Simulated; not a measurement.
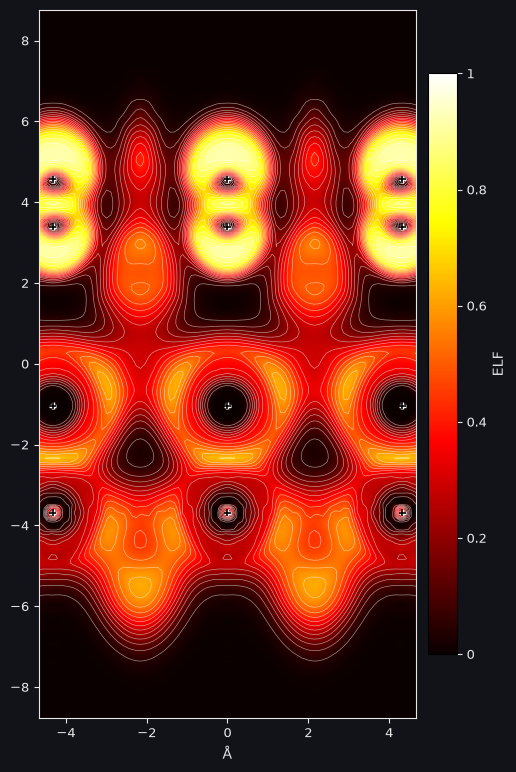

The electron localisation function on a plane through atoms (crosses mark nuclei in the plane).

All numbers below come from DFT PBEsol, scalar-relativistic, plane waves, PAW.

Candidates:
A. Ga3Sb3N2 (slab), a = 4.32 Å, b = 4.32 Å, c = 28.04 Å, α = 90.00°, β = 90.00°, γ = 120.00°. 
B. W4C4F (slab), a = 2.90 Å, b = 4.05 Å, c = 24.94 Å, α = 90.00°, β = 90.00°, γ = 110.97°. Relaxed with some atoms or directions held in place (force components of up to 1.8 eV/Å remain); computed without spin polarisation.

Question: Which system is this?

Answer: Candidate A: Ga3Sb3N2 on the (010) plane of the calculation cell, a cut from vacuum to vacuum, which holds Ga, Sb and N. N–N (1.18 Å): the ELF peaks at about 0.85 between the atoms.

Timing: of two timed runs behind this (PBEsol relaxation), the shorter took 96 s of wall time and the longer 3.2 min, on 2 threads of Intel Xeon 6975P-C (Granite Rapids) or Intel Xeon Platinum 8488C (Sapphire Rapids). Shared hosts; development build.
